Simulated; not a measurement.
```yaml
crystal:
  lattice:
    - [3.00615, 0.00000, 0.00000]
    - [-1.50307, 2.60340, 0.00000]
    - [0.00000, 0.00000, 12.91650]
  atoms:
    - { symbol: Cu, position: [0.33333, 0.66667, 0.15883] }
    - { symbol: Cu, position: [0.00000, 0.00000, 0.49217] }
    - { symbol: Cu, position: [0.66667, 0.33333, 0.82550] }
    - { symbol: Au, position: [0.00000, 0.00000, 0.00783] }
    - { symbol: Au, position: [0.66667, 0.33333, 0.34117] }
    - { symbol: Au, position: [0.33333, 0.66667, 0.67450] }
```

Space group R3m; a structure from a database of computed crystals, not necessarily the ambient phase; changed on purpose from its base cell (strained and moved within a subgroup); not relaxed (largest force 1.0 eV/Å); computed pressure about −7 GPa in this cell; computed without spin polarisation.

Computed with DFT PBE, scalar-relativistic, plane waves, PAW.

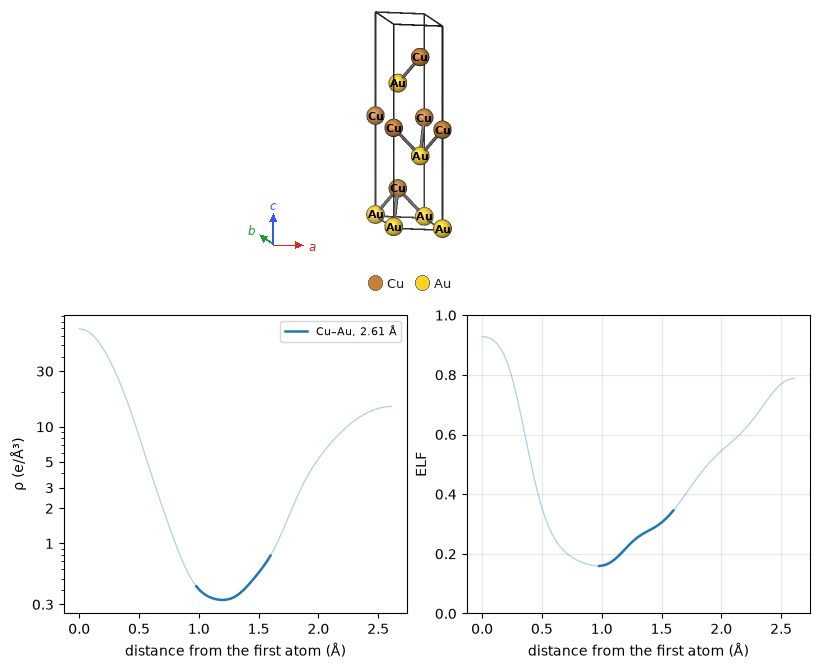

CuAu. Valence charge density (pseudo) and electron localisation function along straight lines between neighbouring atoms. Thin, pale parts lie inside the atomic spheres. The structure is drawn too.

Core electrons are frozen (PAW), and the valence fields are smoothed inside the atomic spheres.

What can be read from the curves?

Answer. Cu–Au (2.61 Å): ρ is about 0.35 e/Å³ halfway; the ELF is about 0.25 at the midpoint: no shared electron pair shows on this line.

Timing: the PBE single point behind this (2 atoms in its input) needed 88 s of wall time on one thread (processor not recorded). Launch command: `dft run input.yaml --threads 1 --pin off --max-ram 1331MiB --backend cpu --events-out ev --progress --plain --runs-dir out`. The program was a development build.
